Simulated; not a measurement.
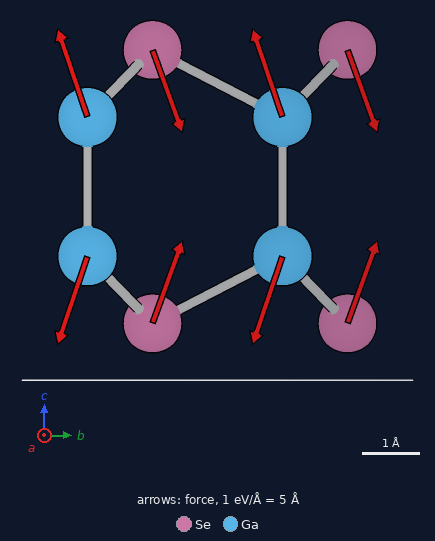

Starting geometry of a slab of composition GaSe with the computed forces as red arrows. A ball-and-stick model of the 2 × 2 repeat of the cell, outlined in the plane, without the vacuum, seen along the a axis.

Case: strain along y +0.050, atoms relaxed.

Computed with DFT PBE+D3(BJ), scalar-relativistic, plane waves, PAW.

The input:
```yaml
crystal:
  lattice:
    - [3.7701327004, 0.0, 0.0]
    - [-1.8850663502, 3.4282822289, 0.0]
    - [0.0, 0.0, 35.5909627654]
  atoms:
    - { symbol: Se, position: [0.3333333333, 0.6666666667, 0.4324588079] }
    - { symbol: Ga, position: [0.6666666667, 0.3333333333, 0.4656594964] }
    - { symbol: Ga, position: [0.6666666667, 0.3333333333, 0.5343699537] }
    - { symbol: Se, position: [0.3333333333, 0.6666666667, 0.5675699562] }
  periodic: [true, true, false]
basis:
  ecutwfc: 420
kpoints:
  mp_grid: { grid: [12, 12, 1] }
  band_path:
    path:
      - [0, 0, 0]
      - [0.5, 0, 0]
      - [0.3333333333333, 0.3333333333333, 0]
      - [0, 0, 0]
    npoints: 8
hamiltonian:
  xc: pbe
  dispersion: d3bj
scf:
  occupations: { method: gaussian, width: 0.02 }
output:
  forces: true
  stress: true
  eigenvalues: true
relax:
  adjacent_minimum: "off"
  f_tol: 0.01
  max_steps: 40
```

Run as
```bash
dft run input.yaml --threads 2 --pin off --max-ram 5120MiB --backend cpu --events-out ev --progress --plain --runs-dir out
```

Q: Is this structure relaxed? If not, where do the atoms go?

A: It isn't relaxed: the largest force vector, on Ga atoms, is 0.33 eV/Å. The final displacements follow the starting forces only in part (cosine between the two patterns 0.76). The largest moves relative to the layer's centre, 0.043 Å, are those of Se1 and Se4. Se1 goes at 18° to the normal (+c side). Largest moves by element: Se 0.043 Å, Ga 0.014 Å. The cell doesn't change. Some distances before and after: Ga3–Se4 2.573 → 2.529 Å, Ga3–Se4 (another image) 2.501 → 2.494 Å, Ga2–Ga3 2.445 → 2.451 Å. Over 4 geometry steps the energy falls by 16.1 meV per cell of the calculation. Largest force component: 0.31 eV/Å at the start, 0.00016 eV/Å at the end. Cost: 5.2 min on 2 threads of Intel(R) Xeon(R) Processor @ 2.50GHz (Skylake/Cascade Lake) (shared host), peak memory 0.98 GiB.
